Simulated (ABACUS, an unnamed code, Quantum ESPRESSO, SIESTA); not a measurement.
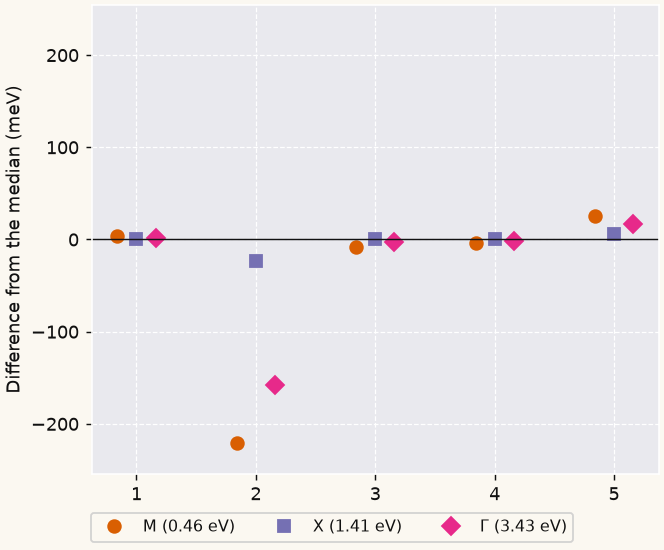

Lowest conduction level at each named k point, counted from the valence-band top at M, for PtS, space group P4_2/mmc, 4 atoms in the cell; a = 3.494 Å, c = 6.116 Å (tetragonal axes). Five runs by four programs used PBE (no spin polarisation, no spin-orbit coupling) on the same cell and 8×8×5 k mesh. The plot shows each result less the median of the plane-wave and all-electron runs, which the legend gives.

The programs are ABACUS, the unnamed code, unnamed-code LAPW, Quantum ESPRESSO and SIESTA. Which number lies farthest out, and which program is it likely to be?

Number 2, off by −221 meV at M; it is SIESTA (local basis). The numbers: 1 the unnamed code; 2 SIESTA; 3 Quantum ESPRESSO; 4 ABACUS; 5 unnamed-code LAPW.

The plane-wave and all-electron programs (unnamed code, unnamed-code LAPW, Quantum ESPRESSO and ABACUS) agree within 34 meV at these points; their potentials differ as well, also in the shells treated as valence. SIESTA departs by up to −221 meV (at M).

```
         program          kind  valence electrons  M (eV)  X (eV)  Γ (eV)
         unnamed   plane waves                 48   0.464   1.405   3.436
          SIESTA   local basis                 48   0.239   1.382   3.276
Quantum ESPRESSO   plane waves                 44   0.452   1.405   3.431
          ABACUS   plane waves                 48   0.456   1.405   3.432
    unnamed LAPW  all-electron                  –   0.486   1.411   3.451
```

Settings. Unnamed-code PAW, 420 eV cutoff, Fermi-Dirac smearing of 0.05 eV (unnamed code). PseudoDojo 0.4 standard (PBE files), Fermi-Dirac smearing of 0.05 eV (SIESTA). SSSP 1.3 efficiency PBE, 748 eV cutoff, Fermi-Dirac smearing of 0.05 eV (Quantum ESPRESSO 7.5). PseudoDojo NC SR 0.4.1 PBE standard, 1143 eV cutoff, Fermi-Dirac smearing of 0.05 eV (ABACUS). all-electron LAPW, Fermi-Dirac smearing of 0.05 eV (unnamed code).

Spin-orbit coupling is left out, which matters for Pt. LDA, GGA and most meta-GGA functionals understate gaps. The cell comes from a database of computed structures, and whether it is the stable form of this composition wasn't checked. SIESTA: the basis of atomic orbitals isn't converged, which shifts gaps and empty levels.

Wall times with 4 atoms in the input: PBE single point in the unnamed code (2 runs), 3.1 to 32 s each on 2 threads. The times give a sense of scale. The hosts were shared with other jobs. The unnamed code was a development build.
